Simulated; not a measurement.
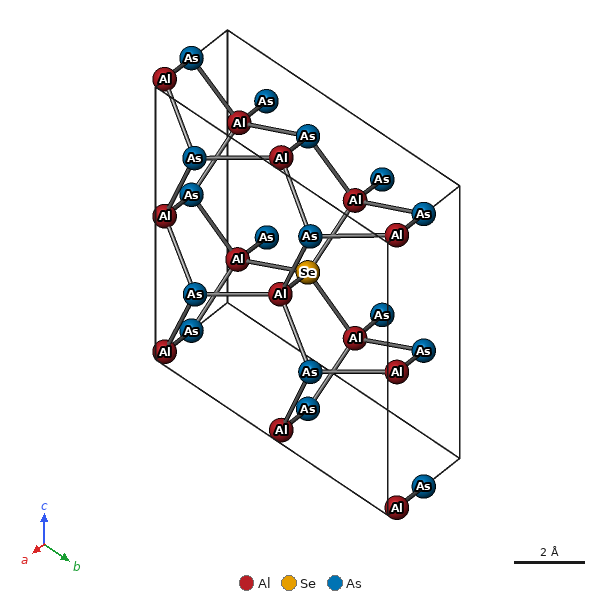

Ball-and-stick representation of a periodic structure, projected slightly off an axis. The frame is the supercell; atoms at its boundary are shown with their periodic copies. The host is AlAs, in a cell of 16 sites, and the cell carries a charge of -1.

### Where does the cell differ from the host, and how?

Selenium on an arsenic site (a substitutional impurity). It is bonded to four Al in a tetrahedral arrangement at about 2.5 Å.

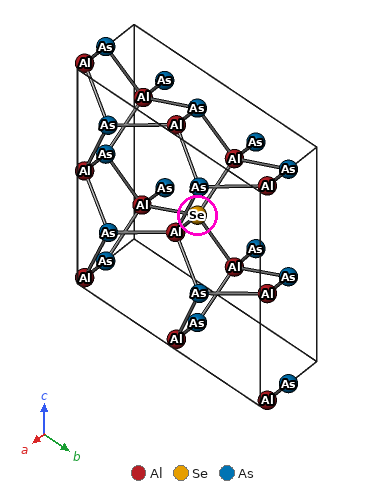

The same cell with a ring at the defect's site.

The atoms were relaxed in the host's cell with DFT PBE, scalar-relativistic, plane waves, PAW.

The PBE relaxation behind this (16 atoms in its input) needed 3.3 s (wall time) on 4 threads of Arm Neoverse V2, with a peak memory of 0.5 GiB. The machine was shared, and the program was a development build.
